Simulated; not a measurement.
**Run report: AlNi3, single-point calculation**

- system: AlNi3 (4 atoms in the cell)
- method: DFT PBE, scalar-relativistic, plane waves, PAW, no spin polarisation

The structure derives from a Materials Project entry. Figures and captions count atoms from 1; the log counts them from 0 in places.

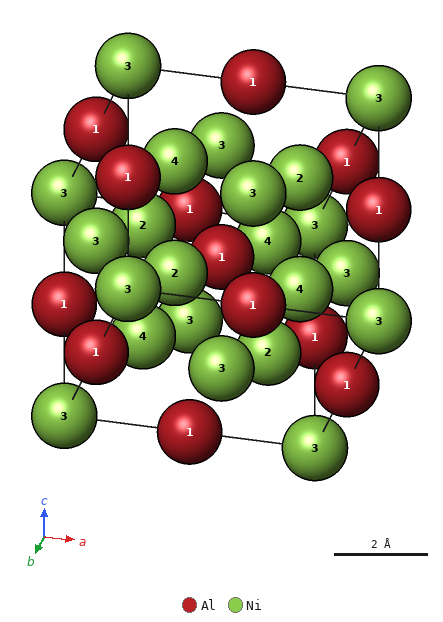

Figure 1. The input geometry (spheres-only view of the cell 4 times as large as that of the calculation, set on its symmetry axes, seen at an oblique angle; atoms are numbered from 1 in the order of the input).

## Summary

| quantity | value |
| --- | --- |
| outcome | converged |
| space group (tolerance 0.01 Å) | Fm-3m (225) |
| electrons treated | 57 |
| free energy | −18058.1310 eV |
| Fermi energy | 16.460 eV |
| gap on the k-point mesh | none (metallic) |
| pressure | 7.11 GPa |
| largest force (length of the vector) | under 0.001 eV/Å |
| hardware | 1 thread of Intel Xeon @ 2.50GHz (Skylake/Cascade Lake), 189 GiB of memory available, shared host |
| wall time | 22 s |
| peak memory | 0.43 GiB |

## Notes

The run has no spin polarisation, so a magnetic state may lie lower. The cell is under a pressure of 7.1 GPa at this level, so it is not at its volume of zero pressure.

## Input file
```yaml
crystal:
  lattice:
    - [0.0, 2.8018887551, 2.8018887551]
    - [2.8018887551, 0.0, 2.8018887551]
    - [2.8018887551, 2.8018887551, 0.0]
  atoms:
    - { symbol: Al, position: [0.5, 0.5, 0.5] }
    - { symbol: Ni, position: [0.25, 0.25, 0.25] }
    - { symbol: Ni, position: [0.0, 0.0, 0.0] }
    - { symbol: Ni, position: [0.75, 0.75, 0.75] }
basis:
  ecutwfc: 420
kpoints:
  mp_grid: { grid: [14, 14, 14] }
hamiltonian:
  xc: pbe
scf:
  occupations: { method: gaussian, width: 0.1 }
output:
  forces: true
  stress: true
  eigenvalues: true
  populations: true
  write_density: true
  write_potential: true
  elf: true
  volumetric_format: npy
```

Launch command:
```bash
dft run input.yaml --threads 1 --pin off --max-ram 2560MiB --backend cpu --events-out ev --progress --plain --runs-dir out
```

## What the program printed
```
Engine: dft, x86_64-unknown-linux-gnu
Pseudopotentials: kind: paw
Pseudopotential: Al, paw, valence charge 3, recommended cutoff 420 eV (normal), Al.paw
Pseudopotential: Ni, paw, valence charge 18, recommended cutoff 420 eV (normal), Ni.paw
Functional definition: PBE
  parameter kappa = 0.804
  parameter beta = 0.06672455060314922
  exchange = pbe_x(kappa = kappa, mu = beta*pi^2/3)
  correlation = pbe_c(beta = beta)
Crystal: 4 atoms, lattice volume = 43.993 Å³
Basis set: ecut = 420 eV, 869 PW (Γ), exchange–correlation on 54×54×54 points (8 copies of the dense FFT grid, shifted against one another)
Bands: 35, of which v1, the nominal top of the filled ones, is band 29 counted from 1 (28 counted from 0)
Symmetry: 48 space group operations
Space group: Fm-3m (ITA 225), of the structure as read, at distance tolerance 3.5e-5 Å
k-points: 104 of 2744
Non-local potential: Al, projectors of the file, l = 0: 2, l = 1: 2, l = 2: 1
Non-local potential: Ni, projectors of the file, l = 0: 3, l = 1: 2, l = 2: 3, l = 3: 1
PAW form: soft (Blöchl's): semilocal exchange-correlation on the pseudo side does not see the compensation charge
PAW one-centre angular grid: Al, 110 points (default); XC on 64 Gauss nodes
PAW one-centre angular grid: Ni, 590 points (default); XC on 64 Gauss nodes
Initial density: superposition of atomic densities (neutral atoms: chi_scale 0, normalization atom), corrected by the library's trained network
Initial wavefunctions: pseudopotential atomic-orbital guess
Functional: x = pbe(κ = 0.804, μ = 0.2195149727645171), c = pbe(β = 0.06672455060314922)
SCF iter   1: F=—  HF=-18058.136911 eV  |F-HF|=—  |Δ(HF+E_count)|=         —  Δρ=1.76e-2  dr2=1.13e-1  ethr=1.77e-3  ⟨swp⟩=5.5  Hψ=12289  notcnv=0
preconditioner: auto → Kerker (q_TF=auto, 2.849 Å⁻¹)  [metal: Δε(μ)=0.006 eV  Ē_g=7.568 eV  σ=0.100 eV  W_gap=0.03  n_scr=14 (ndim 8)  ℏωp=32.2 eV  f_vac=0.001  D(μ)=2.44/eV (n_scr^D=14)]
SCF iter   2: F=—  HF=-18058.132115 eV  |F-HF|=—  |Δ(HF+E_count)|=   4.80e-3  Δρ=6.35e-3  dr2=1.77e-2  ethr=1.99e-4  ⟨swp⟩=1.2  Hψ=4498  notcnv=0
SCF iter   3: F=—  HF=-18058.131072 eV  |F-HF|=—  |Δ(HF+E_count)|=   1.04e-3  Δρ=9.92e-4  dr2=5.78e-4  ethr=3.11e-5  ⟨swp⟩=1.3  Hψ=3543  notcnv=0
SCF iter   4: F=—  HF=-18058.131038 eV  |F-HF|=—  |Δ(HF+E_count)|=   3.43e-5  Δρ=3.39e-4  dr2=2.16e-5  ethr=1.01e-6  ⟨swp⟩=2.5  Hψ=6017  notcnv=0
SCF iter   5: F=—  HF=-18058.131015 eV  |F-HF|=—  |Δ(HF+E_count)|=   2.31e-5  Δρ=1.14e-4  dr2=5.34e-6  ethr=3.79e-8  ⟨swp⟩=1.3  Hψ=3870  notcnv=0
SCF iter   6: F=—  HF=-18058.131014 eV  |F-HF|=—  |Δ(HF+E_count)|=   6.17e-7  Δρ=5.47e-5  dr2=1.33e-6  ethr=9.37e-9  ⟨swp⟩=2.6  Hψ=6122  notcnv=0
SCF iter   7: F=-18058.131014 eV  HF=-18058.131014 eV  |F-HF|=2.92e-9  |Δ(HF+E_count)|=   1.69e-7  Δρ=3.46e-6  dr2=4.78e-9  ethr=1.75e-10  ⟨swp⟩=9.7  Hψ=25588  notcnv=0
SCF 1 converged in 7 iterations: F = -18058.131014 eV  dr2 = 4.78e-9
  greatest PAW one-centre occupation: 1.001 electrons in one spin orbital (limit 2), on the Ni atom at site 3 (counted from 0), in its partial waves of l = 1
SCF converged after 7 iterations
Free energy (F): -18058.131014 eV
Harris-Foulkes:  -18058.131014 eV  (|F-HF|=2.92e-9)
Internal energy: -18058.117613 eV  (E = F + TS)
E sigma→0 (E₀):  -18058.124313 eV
Entropy (-TS):   -0.013402 eV (-3.350 meV/atom)
Fermi energy:    16.460181 eV
--- Per-component energies (eV) ---
  E_band       = -900.850974
  E_kinetic    = 880.341724
  E_local      = -11860.340162  (includes V_loc(G=0)·N_el)
  E_nonlocal   = 1922.801056
  E_hartree    = 5054.499513
  E_xc         = -297.014927
  E_vxc        = -360.835689  (∫ρ·V_xc dr)
  E_paw        = -5363.271290  (= ΣΔE_a)
  E_vpaw       = -1591.822095  (= ΣTr[D̂ρ^β])
  E_aug_tail   = 0.001588  (compensation charges beyond the density's cutoff)
  E_ewald      = -8395.135113
  E_smearing   = -0.013402  (= −TS)
  E_closure    = -0.000000  (closes the sum)
  Σ components = -18058.131014   (vs F -18058.131014, Δ=0.00e0)
--- Forces (eV/Å), atoms counted from 1 ---
  atom   1  Al    -0.00000000     0.00000000     0.00000000
  atom   2  Ni     0.00000000    -0.00000000     0.00000000
  atom   3  Ni     0.00000000     0.00000000    -0.00000000
  atom   4  Ni     0.00000000    -0.00000000     0.00000000
  max |Σ_I F_I| component: 1.39e-16 eV/Å
--- Stress (GPa, compression-positive) ---
        7.111463      -0.000000       0.000000
       -0.000000       7.111463      -0.000000
        0.000000       0.000000       7.111463
  P = ⅓ Tr σ = 7.1115 GPa (71.115 kbar)
--- Band table (eV; the first three rows and the last of 104) ---
  k-point 0: bands = ["-86.5711", "-86.5626", "-86.3297", "-46.9904", "-46.9904", "-46.9904", "-46.9785", "-46.9785", "-46.9785", "-46.7270", "-46.7270", "-46.7270", "6.2065", "12.8326", "12.8326", "12.9563", "12.9563", "12.9563", "14.0703", "14.0703", "14.0703", "15.5496", "15.5496", "15.5496", "15.9043", "15.9043", "15.9385", "15.9385", "21.8846", "21.8846", "21.8846", "22.3537", "22.3537", "22.3537", "23.5938"]
  k-point 1: bands = ["-86.5709", "-86.5627", "-86.3298", "-46.9922", "-46.9907", "-46.9907", "-46.9784", "-46.9784", "-46.9764", "-46.7273", "-46.7268", "-46.7268", "6.2825", "12.7943", "12.7943", "12.9141", "13.0357", "13.0357", "14.0601", "14.0619", "14.0619", "15.4788", "15.5009", "15.5009", "15.9241", "15.9241", "15.9321", "15.9321", "20.8733", "21.6084", "21.6084", "22.6370", "22.6490", "22.6490", "23.9708"]
  k-point 2: bands = ["-86.5705", "-86.5629", "-86.3300", "-46.9950", "-46.9915", "-46.9915", "-46.9782", "-46.9782", "-46.9729", "-46.7282", "-46.7262", "-46.7262", "6.5093", "12.7628", "12.7628", "12.7861", "13.1853", "13.1853", "14.0004", "14.0397", "14.0397", "15.3054", "15.3803", "15.3803", "15.9079", "15.9079", "15.9665", "15.9665", "19.5789", "21.2572", "21.2572", "22.5387", "22.8981", "22.8981", "24.4172"]
  k-point 103: bands = ["-86.5660", "-86.5655", "-86.3318", "-47.0172", "-46.9959", "-46.9946", "-46.9841", "-46.9610", "-46.9604", "-46.7314", "-46.7263", "-46.7185", "10.3787", "11.2751", "11.7009", "12.1601", "13.7052", "13.8676", "13.9954", "14.0464", "14.3531", "14.4722", "14.9804", "15.0503", "15.7995", "15.8107", "15.9023", "15.9511", "16.3435", "16.4243", "16.4555", "23.2617", "23.3997", "24.8522", "24.9059"]
--- Löwdin populations: 4 sites ---
  site symbol       q [e]
     0     Al      3.6861
     1     Ni     17.5854
     2     Ni     17.6112
     3     Ni     17.5854
  spilling = 0.009331 (of n_electrons = 57.000000)
```

## File populations.tsv
```
# site	symbol	l	j	q
# orbitals = lowdin
# n_electrons = 57.000000
# spilling = 0.009331
0	Al	0_3S	-	1.131930
0	Al	1_3P	-	2.554147
1	Ni	0_3S	-	1.984737
1	Ni	0_4S	-	0.631482
1	Ni	1_3P	-	5.993190
1	Ni	2_3D	-	8.976008
2	Ni	0_3S	-	1.991460
2	Ni	0_4S	-	0.712505
2	Ni	1_3P	-	5.996632
2	Ni	2_3D	-	8.910638
3	Ni	0_3S	-	1.984737
3	Ni	0_4S	-	0.631482
3	Ni	1_3P	-	5.993190
3	Ni	2_3D	-	8.976008
```

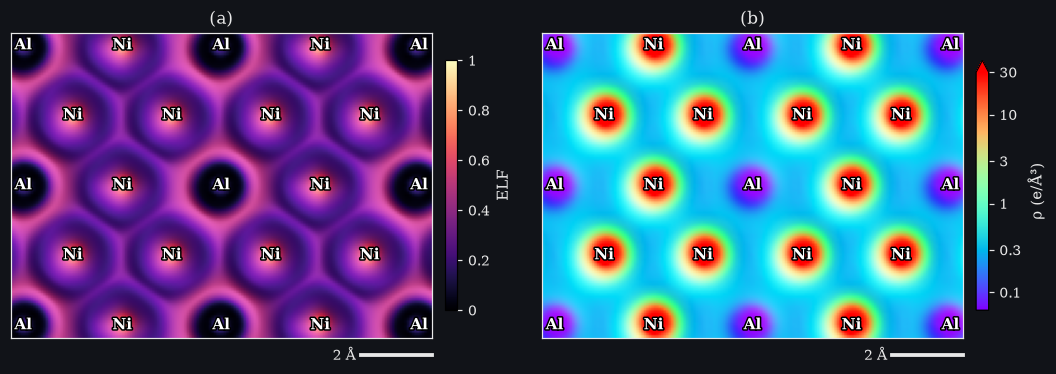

Figure 2. (a) ELF; (b) valence charge density (pseudo) on the (110) plane of the conventional cell. The section cuts through Al and Ni sites. Al–Ni (2.43 Å): ρ at the midpoint is about 0.32 e/Å³; the ELF is about 0.40 at the midpoint, which marks metallic bonding. Ni–Ni (2.43 Å): ρ at the midpoint is about 0.35 e/Å³; the ELF is about 0.25 at the midpoint; no localised pair between them. Away from the nuclei the density in this plane falls to 0.23 e/Å³ at its lowest. The strong features right at Ni lie inside the PAW spheres (semicore, d or f shells) and say nothing about bonding. In a PAW calculation such maps are meaningful between the atoms, not at the nuclei.

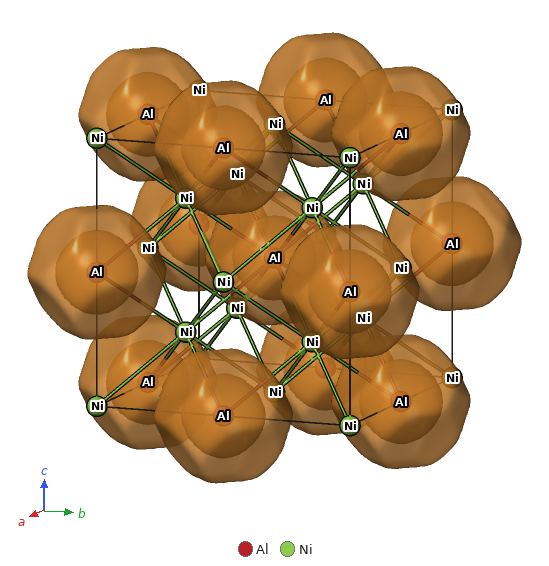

Figure 3. Isosurface of the ELF at 0.4 (orange), seen slightly off an axis. Core shells and regions of very low density are left out. Sticks mark near contacts. The outline is the cell set on symmetry axes. Values along some short contacts: Al–Ni (2.43 Å): the ELF is about 0.40 at the midpoint (metallic bonding. Ni–Ni (2.43 Å): the ELF is about 0.25 at the midpoint (no shared electron pair).

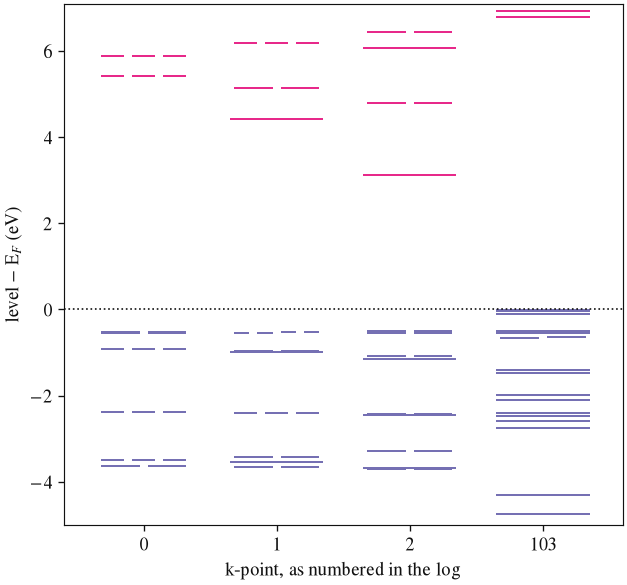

Figure 4. Kohn–Sham levels near the Fermi level (dotted) at the few k-points that the log prints; levels within 0.02 eV of each other stand side by side. The system is metallic on the full mesh.
